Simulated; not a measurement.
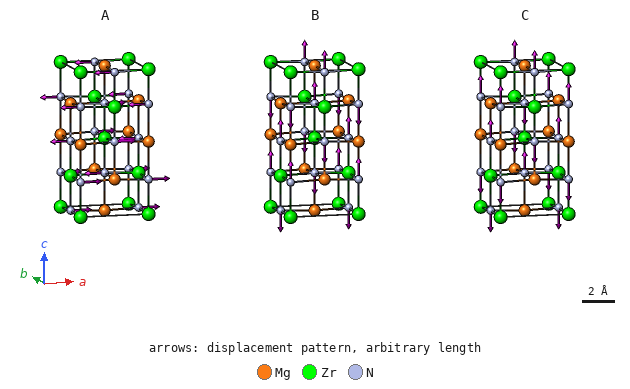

Modes of solid MgZrN2, space group I4₁/amd (No. 141), at the zone centre (one member of each degenerate set). The purple arrows give the relative displacements of the atoms. A ball-and-stick model of the conventional cell (2 times the calculation's cell), seen slightly off an axis. Lengths and directions refer to the drawn axes. Only the shorter bonds are drawn.

These are results of DFT PBE, scalar-relativistic, plane waves, PAW, not measurements.

Frequencies are those without the non-analytic (LO–TO) term.

Which are infrared-active and which Raman-active?

A is E_u, infrared-active by symmetry (490 cm⁻¹). B is A₁g, Raman-active by symmetry (516 cm⁻¹). C is B₂u, silent by symmetry (neither infrared- nor Raman-active) (501 cm⁻¹). The crystal has a centre of inversion, so no mode is both.

The PBE phonon run behind this took 3.6 min of wall time on 2 threads of Intel Xeon Platinum 8175M (Skylake/Cascade Lake), with a peak memory of 0.88 GiB. The host was shared, and the program was a development build.
